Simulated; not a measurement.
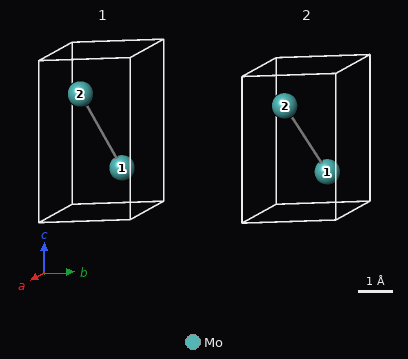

Two geometries of crystalline Mo (a generated structure, set up in P6_3/mmc) (coarse preliminary run), drawn at one scale. One is the start of a relaxation, the other its converged end. Style: ball-and-stick. Shown: the cell of the calculation, slightly off an axis.

The calculation used DFT PBE, scalar-relativistic, plane waves, PAW. (plane-wave cutoff 420 eV; k-point mesh 12 × 12 × 4; occupations gaussian; smearing width 0.1 eV; no spin polarisation; cell and atoms relaxed; force threshold 0.05 eV/Å; at most 60 steps)

> Which of the two is the end point?

Structure 1 is the relaxed one. Case: Ru → Mo on all its sites, cell and atoms relaxed. No atom moves by more than 0.005 Å relative to the cell. Cell: a = b 2.821 → 2.748 Å (−2.6 %), c 4.457 → 4.926 Å (+10.5 %). Volume +4.9 %. Some distances before and after: Mo1–Mo2 2.760 → 2.930 Å, Mo1–Mo1 2.821 → 2.748 Å. The space group stays P6_3/mmc (No. 194). The energy falls by 0.135 eV per cell of the calculation in 7 accepted moves (9 points after the start). All forces vanish by symmetry, so only the cell relaxes. The pressure goes from 10.15 to 0.03 GPa. The line search rejected the trial step at point 1 of the run, counted from 0. At 1 point the geometry stayed and the basis and grid were re-selected for the new cell (energy shift of 0.9 meV per cell of the calculation at most each time).

Run time: a run of the PBE cell relaxation behind this (2 atoms in its input) took 17 s on one thread of Intel Xeon Platinum 8488C (Sapphire Rapids), with a peak memory of 0.35 GiB. The command was `dft run input.yaml --threads 1 --pin off --max-ram 2560MiB --backend cpu --events-out ev --progress --plain --runs-dir out`. The host was shared, and the program was a development build.
